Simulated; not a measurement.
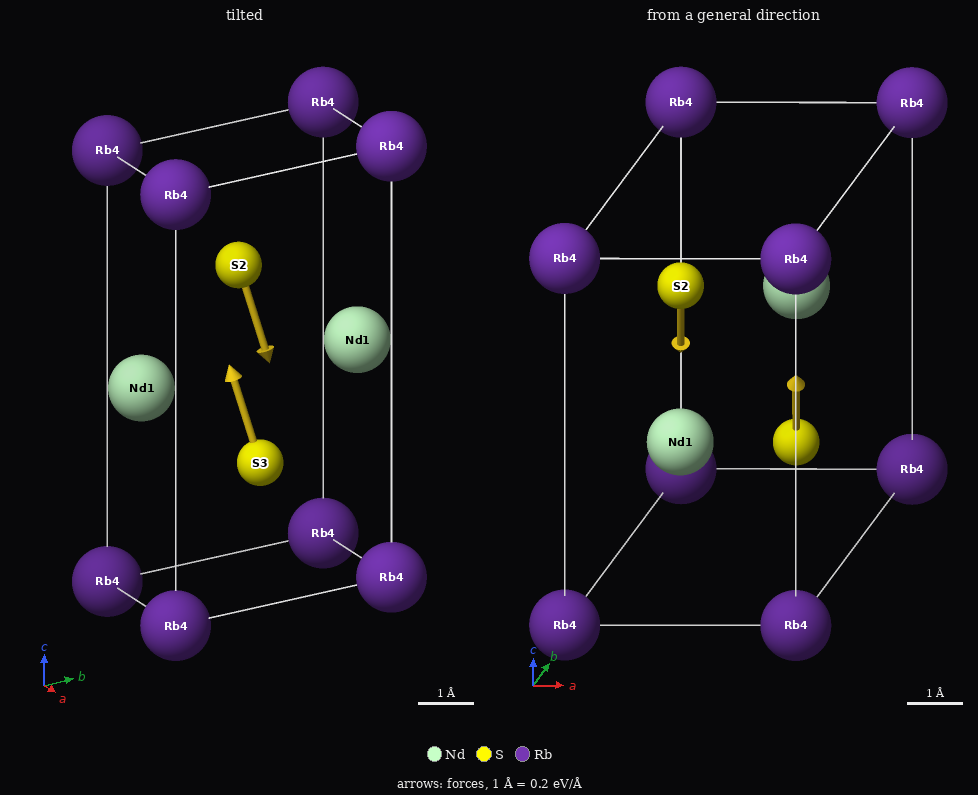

The figure gives a spheres-only picture of the atoms, viewed slightly off an axis and from a general direction. The simulation cell is drawn as a box. The arrows are the computed forces on the atoms.

System: RbNdS$_{2}$. The calculation used DFT, PAW plane waves, PBE, with plane waves up to 420 eV, a 5×5×3 mesh of k-points, Fermi-Dirac smearing of 0.1 eV, no spin polarisation (a spin-restricted run, not always the ground state).

**Would an optimiser stop at this geometry?**

No. The atoms still feel forces of up to about 0.31 eV/Å, far above a usual threshold of 0.01 to 0.03 eV/Å.

**Name the atom under the greatest force.**

S2 and S3, about 0.31 eV/Å.

The model is a measured structure from the Crystallography Open Database, scaled to 101.0 % of the listed volume; its atoms and cell weren't optimised. It went into a calculation with the program.

Run time: the run behind this (4 atoms in its input) took 31 s (wall time) on one thread (processor not recorded). The program was a development build.
